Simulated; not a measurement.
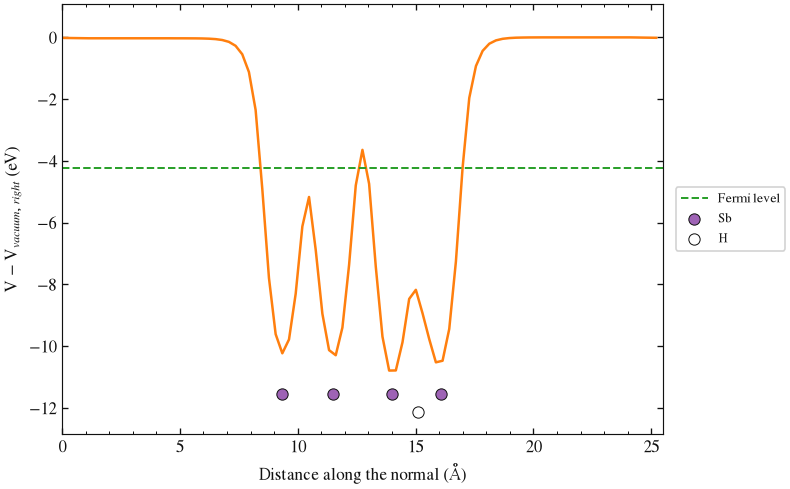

Plane-averaged electrostatic potential energy of an electron across the slab; circles at the bottom mark the heights of the atoms (positions after relaxation).

Structure: a (110) slab cut from Sb (Pm-3m), of composition Sb₄H (not the bulk's), ended by Sb planes, 5 atoms in the cell; a = 3.06 Å, b = 4.33 Å, c = 25.49 Å, α = 90.00°, β = 90.00°, γ = 90.00°.

Computed with an electronic-structure code: DFT PBEsol, scalar-relativistic, plane waves, PAW, no spin polarisation, 9×7×1 k mesh, 420 eV cutoff.

What is the work function?

Answer. The work function is 4.24 eV on the top face and 4.22 eV on the bottom face. The two vacuum levels nearly agree, so the slab has next to no dipole along its normal.

How thick are slab and vacuum?

Answer. The outermost atoms are 6.7 Å apart, which leaves 18.8 Å of vacuum in a cell 25.5 Å high.

Cost: the PBEsol relaxation behind this (5 atoms in its input) took 1.8 min of wall time on one thread (processor not recorded). The program was a development build.
